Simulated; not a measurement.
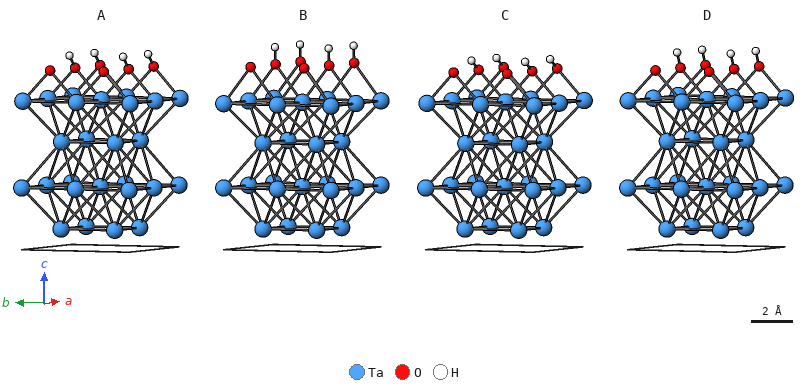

4 geometries from one constrained relaxation of a slab of composition Ta4HO (cut from the Fm-3m phase), in shuffled order. The picture is a ball-and-stick view of the 2 × 2 repeat of the cell, outlined in the plane, without the vacuum, seen from a free direction.

Case: OH put at a bridge Ta-Ta site. The slab is the (1 0 0) face of Ta with OH on it. 2 atoms are held fixed.

Theory: DFT PBEsol, scalar-relativistic, plane waves, PAW. (plane-wave cutoff 420 eV; k-point mesh 10 × 10 × 1; occupations gaussian; smearing width 0.1 eV; no spin polarisation; dipole correction; atoms relaxed in a fixed cell; force threshold 0.03 eV/Å; at most 70 steps)

### Order the frames from highest to lowest energy.

B, D, A, C. They are steps 0, 2, 3, 7, at +0.849 eV per cell of the calculation, +0.134 eV per cell of the calculation, +46.6 meV per cell of the calculation relative to the last. The H atom moves most: 0.76 Å at 30° to the normal (−c side). By element the largest moves are H 0.76 Å, O 0.31 Å, Ta 0.15 Å. The cell stays as it was. Some distances before and after: O–Ta 2.375 → 2.156 Å, Ta–Ta 3.040 → 2.980 Å, Ta–Ta 2.894 → 2.943 Å, Ta–Ta 3.040 → 3.070 Å. Bond angles that change, for instance: Ta–O–H 143.7° → 112.4°, Ta–O–H 128.3° → 112.4°, Ta–O–Ta 76.9° → 86.4°. The energy falls by 0.849 eV per cell of the calculation in 6 accepted moves (7 points after the start). Largest force component left free by the constraints: 3.6 eV/Å at the start, 0.012 eV/Å at the end. 1 step only repeated the SCF at the same geometry. Cost: 3 min on 2 threads of Arm Neoverse V1, with other jobs on the host, peak memory 0.63 GiB.

Limits of the set-up: the cell has an odd number of electrons but was run without spin polarisation; the periodic images lie only 3.0 Å apart, so the values are limited by the cell's size.
